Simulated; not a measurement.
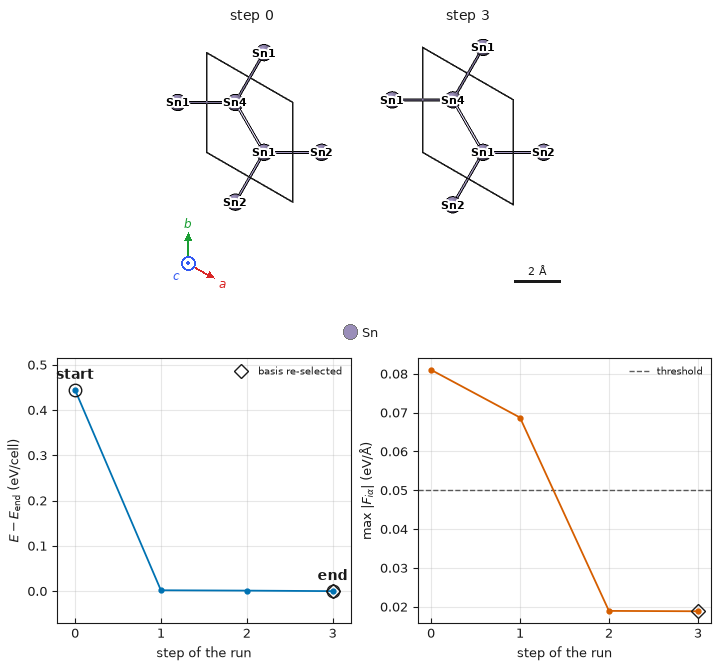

First and last geometry of a relaxation of a crystal of Sn (a generated structure, set up in P6_3/mmc) (coarse preliminary run), with the history of the run. A ball-and-stick model of the cell of the calculation, seen along the c axis.

Case: Ge → Sn on all its sites, cell and atoms relaxed.

All numbers below come from an electronic-structure code, DFT r2SCAN, scalar-relativistic, plane waves, PAW. Set-up: plane-wave cutoff 500 eV; k-point mesh 6 × 6 × 4; occupations gaussian; smearing width 0.1 eV; no spin polarisation; cell and atoms relaxed; force threshold 0.05 eV/Å; at most 60 steps.

> What do the curves and the structures tell?

It converged. Over 2 accepted moves (3 points after the start) the energy falls by 0.445 eV per cell of the calculation. The largest force component goes from 0.081 to 0.019 eV/Å. The pressure goes from 8.59 to 0.05 GPa. At 1 point the geometry stayed and the basis and grid were re-selected for the new cell (energy shift of 1.2 meV per cell of the calculation at most each time). The largest moves relative to the cell, 0.007 Å, are those of Sn atoms. Cell: a = b 4.409 → 4.641 Å (+5.3 %), c 7.286 → 7.589 Å (+4.2 %). Volume +15.4 %. Some distances before and after: Sn–Sn 2.706 → 2.840 Å, Sn–Sn 2.725 → 2.852 Å. The space group stays P6_3/mmc (No. 194). Cost: 81 s on 1 thread of Intel(R) Xeon(R) Processor @ 2.50GHz (Skylake/Cascade Lake), with other jobs on the host, peak memory 0.78 GiB.
